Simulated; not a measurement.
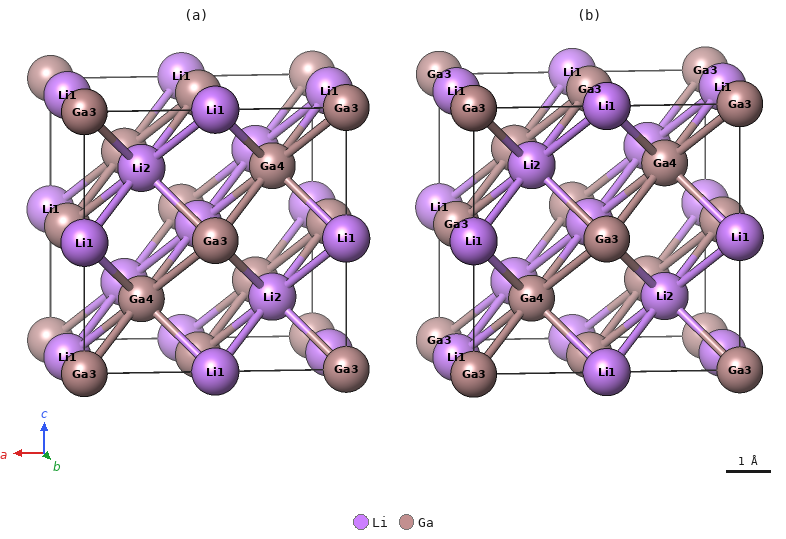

The structure of crystalline LiGa (a generated structure, set up in Fd-3m) before (left) and after (right) a relaxation, at one scale.

The picture is a ball-and-stick view of the conventional cell (4 times the calculation's cell), seen from a free direction. Lengths and directions refer to the drawn axes.

Case: Zn → Ga on all its sites, cell and atoms relaxed.

The calculation used DFT PBEsol, scalar-relativistic, plane waves, PAW. (plane-wave cutoff 420 eV; k-point mesh 12 × 12 × 12; occupations gaussian; smearing width 0.1 eV; no spin polarisation; cell and atoms relaxed; force threshold 0.01 eV/Å; at most 60 steps)

Q: What changed between the two?

A: The atoms keep their places relative to the cell (all moves are under 0.005 Å). The drawn cell changes as follows: a = b = c 6.055 → 6.153 Å (+1.6 %); the volume changes by +5.0 %. Near-neighbour distances that change, for instance: Li1–Ga4 2.622 → 2.665 Å, Ga3–Ga4 2.622 → 2.665 Å, Li1–Li2 2.622 → 2.665 Å. The space group stays Fd-3m (No. 227). The energy falls by 21.7 meV per cell of the calculation in 2 accepted moves (3 points after the start). All forces vanish by symmetry, so only the cell relaxes. Pressure: 2.59 GPa at the start and 0.05 GPa at the end. At 1 point the geometry stayed and the basis and grid were re-selected for the new cell (energy shift of 0.4 meV per cell of the calculation at most each time). Cost: 19 s on 1 thread of Arm Neoverse V2 (shared host), peak memory 0.37 GiB.
